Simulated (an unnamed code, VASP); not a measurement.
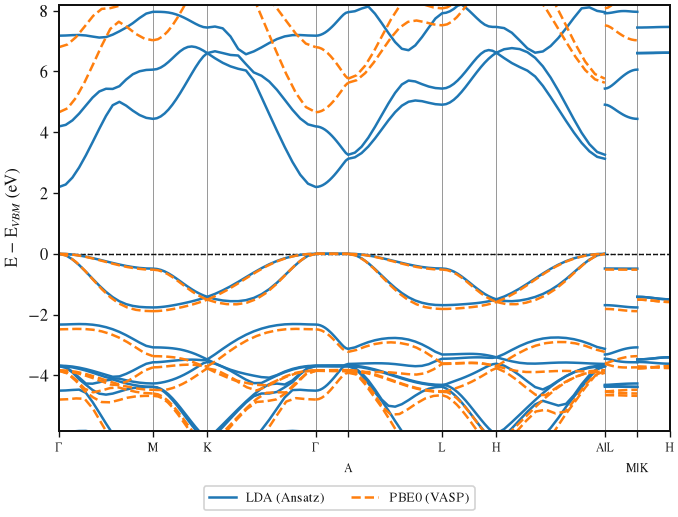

Band structures of Al₂O₃, space group P-3m1, 5 atoms in the cell (a = 3.017 Å, c = 7.575 Å (hexagonal axes)), by two methods on the same cell. Each is counted from its own valence-band top.

### How do the methods compare?

LDA (unnamed code) gives a gap of 2.20 eV along the path and PBE0 (VASP) gives a gap of 4.66 eV along the path.

Settings. LDA (unnamed code): unnamed-code PAW, no spin polarisation, no spin-orbit coupling, 10×10×4 k mesh, 420 eV cutoff, Fermi-Dirac smearing of 0.05 eV (unnamed code). PBE0 (VASP): VASP PAW PBE potentials, release 64 (Al, O), no spin polarisation, no spin-orbit coupling, 6×6×2 k mesh, 520 eV cutoff, Gaussian smearing of 0.02 eV (VASP 6.6.1).

The two runs differ in program as well. The cell is at −8 GPa in LDA (unnamed code) and −6 GPa in PBE0 (VASP). The PAW data sets were made with another functional. The usual form of Al2O3 is corundum. LDA, GGA and most meta-GGA functionals understate gaps. PBE0 (VASP): the k mesh is thin for exact exchange.

Run times:

- unnamed code: 7.2 s of wall time on 1 thread of an Intel Xeon at 2.3 GHz, started by `dft run input.yaml --threads 1 --pin off --max-ram 3584MiB --backend cpu --events-out ev --progress --plain --runs-dir out`.

Each run was timed once on a shared host, so it is rough. A time includes anything else that the run computed. The unnamed code was a development build.
